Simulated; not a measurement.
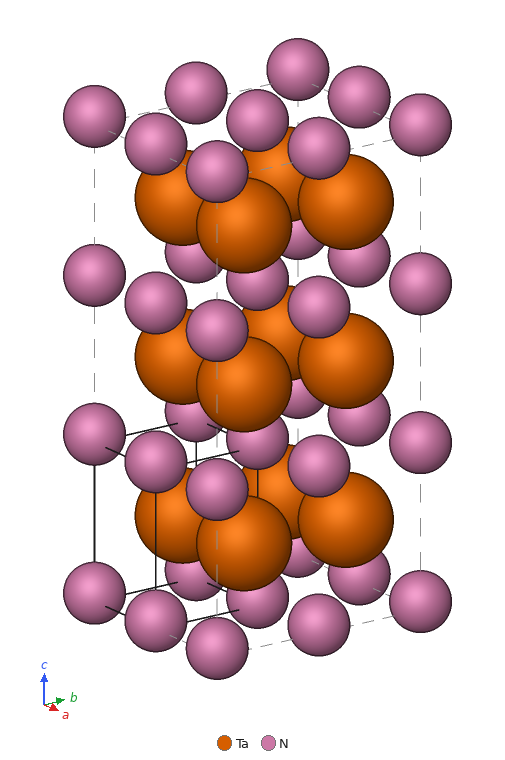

Spheres-only drawing of the structure, looking slightly off an axis. Shown are 2×2×3 repeats of the conventional unit cell, one of them outlined in solid lines.

What is this?

Chemical formula TaN. Space group P3m1 (No. 156), lattice primitive hexagonal. One cell contains 1 Ta, 1 N, 2 atoms in all. Ta is coordinated by eight Ta and six N. N bonds to six Ta in a distorted trigonal prismatic arrangement.

The cell started as a structure as deposited in the Crystallography Open Database. The cell was then strained or its atoms displaced on purpose. It was the input of a calculation with the program.

At this level of theory the cell isn't at rest (force components up to 2.2 eV/Å), so its distances can differ from those at equilibrium, the more so the softer the solid.

The PBEsol single point behind this (2 atoms in its input) needed 3.3 s (wall time) on one thread (processor not recorded). The program was a development build.
